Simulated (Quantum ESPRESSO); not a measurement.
# A series of single points on SnO$_{2}$

System: SnO$_{2}$ (P4₂/mnm, 6 atoms in the cell).
Method: Kohn-Sham DFT of a periodic cell, PBEsol, GBRV 1.5 PBEsol, no spin polarisation (Quantum ESPRESSO 7.5).

The 7 runs differ only in the geometry, by an even scaling of the cell at fixed fractional positions. The structure derives from an entry of the Crystallography Open Database.

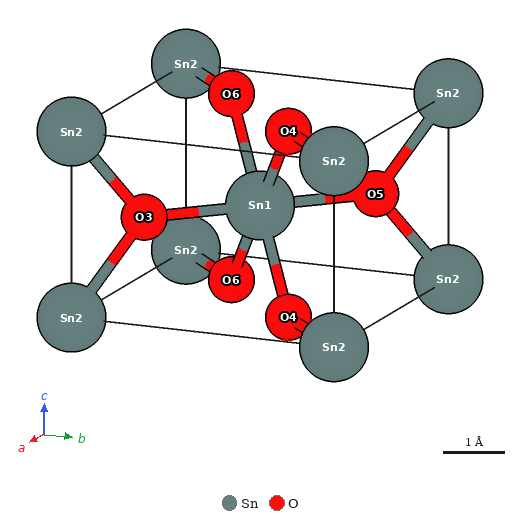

Figure 1. The structure of run 4 (ball-and-stick view of the cell of the calculation, seen slightly off an axis; atoms are numbered from 1 in the order of the input). An atom can appear more than once, as a periodic image.

### Input of run 4
```
&CONTROL
  calculation = 'scf'
  prefix = 'pwscf'
  outdir = './tmp'
  pseudo_dir = './pseudo'
  tstress = .true.
  disk_io = 'nowf'
/
&SYSTEM
  ibrav = 0
  nat = 6
  ntyp = 2
  ecutwfc = 68
  ecutrho = 544
  nbnd = 36
  occupations = 'smearing'
  smearing = 'fd'
  degauss = 0.00367493
/
&ELECTRONS
  conv_thr = 1.2d-09
  electron_maxstep = 120
  mixing_beta = 0.5
/
ATOMIC_SPECIES
Sn   118.7100 sn_pbesol_v1.4.uspp.F.UPF
O     15.9990 o_pbesol_v1.2.uspp.F.UPF
CELL_PARAMETERS angstrom
   4.7380000000    0.0000000000    0.0000000000
   0.0000000000    4.7380000000    0.0000000000
   0.0000000000    0.0000000000    3.1865000000
ATOMIC_POSITIONS crystal
Sn     0.5000000000    0.5000000000    0.5000000000
Sn     0.0000000000    0.0000000000    0.0000000000
O      0.8071000000    0.1929000000    0.5000000000
O      0.6929000000    0.6929000000    0.0000000000
O      0.1929000000    0.8071000000    0.5000000000
O      0.3071000000    0.3071000000    0.0000000000
K_POINTS automatic
6 6 8 0 0 0
```

Command:
```bash
OMP_NUM_THREADS=1 mpirun -n 2 pw.x -nk 2 -in pw.in > pw.out
```

Run 2 differs from it as follows:
```diff
-   4.7380000000    0.0000000000    0.0000000000
-   0.0000000000    4.7380000000    0.0000000000
-   0.0000000000    0.0000000000    3.1865000000
+   4.6739651233    0.0000000000    0.0000000000
+   0.0000000000    4.6739651233    0.0000000000
+   0.0000000000    0.0000000000    3.1434339099
```

### Results, with one run withheld

```csv
run,volume per atom (Å³),"free energy per atom, from the lowest run given (meV)",pressure (GPa),gap on the mesh (eV)
1,11.207,61.24,21.04,1.94
2,11.445,?,?,?
3,11.684,15.59,9.76,1.43
4,11.922,4.45,5.01,1.19
5,12.161,0.00,0.76,0.97
6,12.399,1.52,−3.04,0.75
7,12.637,8.36,−6.42,0.54
```

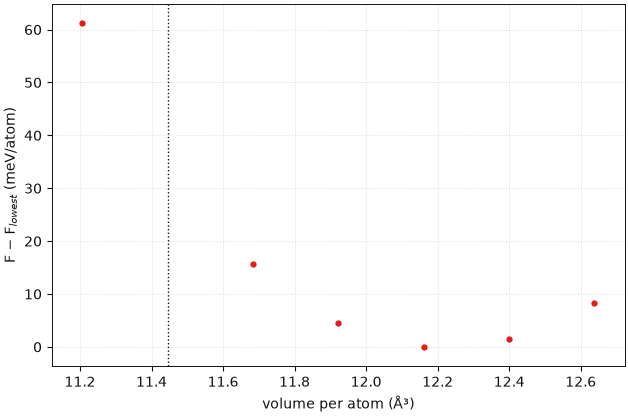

Figure 2. Free energy per atom of the runs given; the dotted line marks run 2.

Fit the runs given and predict run 2.

A cubic polynomial in V^(−2/3) (the Birch–Murnaghan form), fitted to the 6 runs given, misses them by at most 0.01 meV per atom. With x = V^(−2/3) − 0.19093 Å⁻², it reads F = 2.6272 + 2331.2 x + 4.9026e+05 x² + 9.7051e+05 x³ (meV per atom). At run 2 it gives 34.26 meV per atom, and the run itself gives 34.21. The slope of the fit gives a pressure −dF/dV of 15.24 GPa there, and the run prints 15.08 GPa. The two needn't agree exactly: the fit is approximate, and the printed stress carries an error of its own. The fit has its minimum at 12.215 Å³ per atom, where V d²F/dV² gives 200 GPa. Cell shape and fractional positions are held, so this is the stiffness under even scaling; the relaxed bulk modulus wasn't computed. The gap on the mesh goes, without turning, from 1.94 eV in run 1 to 0.54 eV in run 7; run 2 has 1.68 eV. These are gaps of this functional on this mesh, which can miss the band edges; they aren't the measured gap.

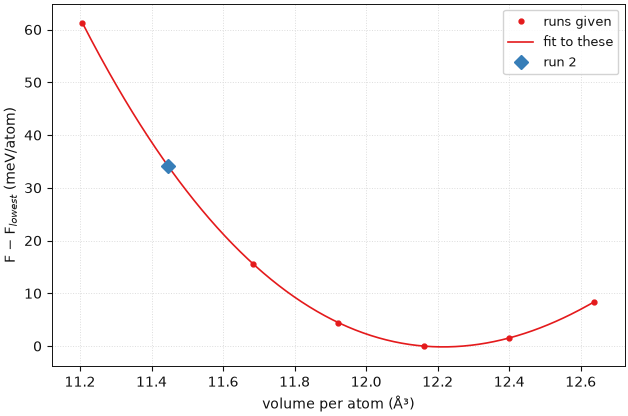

Figure 3. The fit and the withheld run.

### Some lines of the output (run 2)
```
[...]
     total energy              =    -446.46213789 Ry
     total energy              =    -446.87378389 Ry
     total energy              =    -446.91053176 Ry
     total energy              =    -446.91158249 Ry
     total energy              =    -446.91181499 Ry
     total energy              =    -446.91183654 Ry
     total energy              =    -446.91183944 Ry
     total energy              =    -446.91183963 Ry
     total energy              =    -446.91183964 Ry
     the Fermi energy is    10.9141 ev
!    total energy              =    -446.91183964 Ry
     The total energy is F=E-TS. E is the sum of the following terms:
     Computing stress (Cartesian axis) and pressure
          total   stress  (Ry/bohr**3)                   (kbar)     P=      150.79
```

Run times: 7 timed runs behind this (PBEsol single point; inputs of 6 atoms) took 74 to 82 s of wall time each (median 78 s), on 2 MPI ranks of Arm Neoverse V1. The hosts were shared, so the times are rough.
